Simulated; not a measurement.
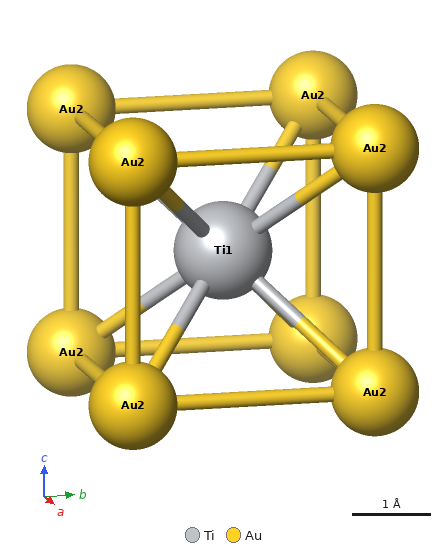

The starting point is crystalline TiAu (set up in Pm-3m). The picture is a ball-and-stick view of the cell of the calculation, seen slightly off an axis.

Theory: DFT PBEsol, scalar-relativistic, plane waves, PAW. Set-up: plane-wave cutoff 420 eV; k-point mesh 14 × 14 × 14; occupations gaussian; smearing width 0.1 eV; no spin polarisation.

The variant: Biaxial strain in the a–b plane, −4.0 %, is applied. The c axis and the atoms are relaxed.

### Predict the response.

Energy change: −17.8 meV per atom. The pressure goes from 0.0 to −2.5 GPa. The principal stresses (compression positive) are 0.0 GPa along c and −3.8 GPa across it. It is metallic before and after. The volume changes by +1.1 %, with a = b 3.218 → 3.089 Å (−4.0 %), c 3.218 → 3.530 Å (+9.7 %). The atoms keep their places relative to the cell (all moves are under 0.005 Å). Among the bonded contacts that change: Ti–Ti 3.218 → 3.089 to 3.530 Å, Au–Au 3.218 → 3.089 to 3.530 Å, Au–Ti 2.787 → 2.808 Å. The space group (tolerance 0.01 Å) goes from Pm-3m (No. 221) to P4/mmm (No. 123).

The changed structure in the same view:

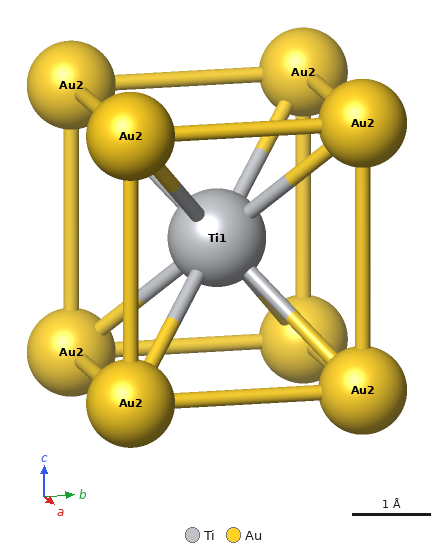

Wall-clock times with 2 atoms in the input, where recorded: PBEsol single point, 3.3 s; PBEsol cell relaxation, 2 min. They ran on one thread (processor not recorded). This isn't a like-for-like benchmark. The program was a development build.
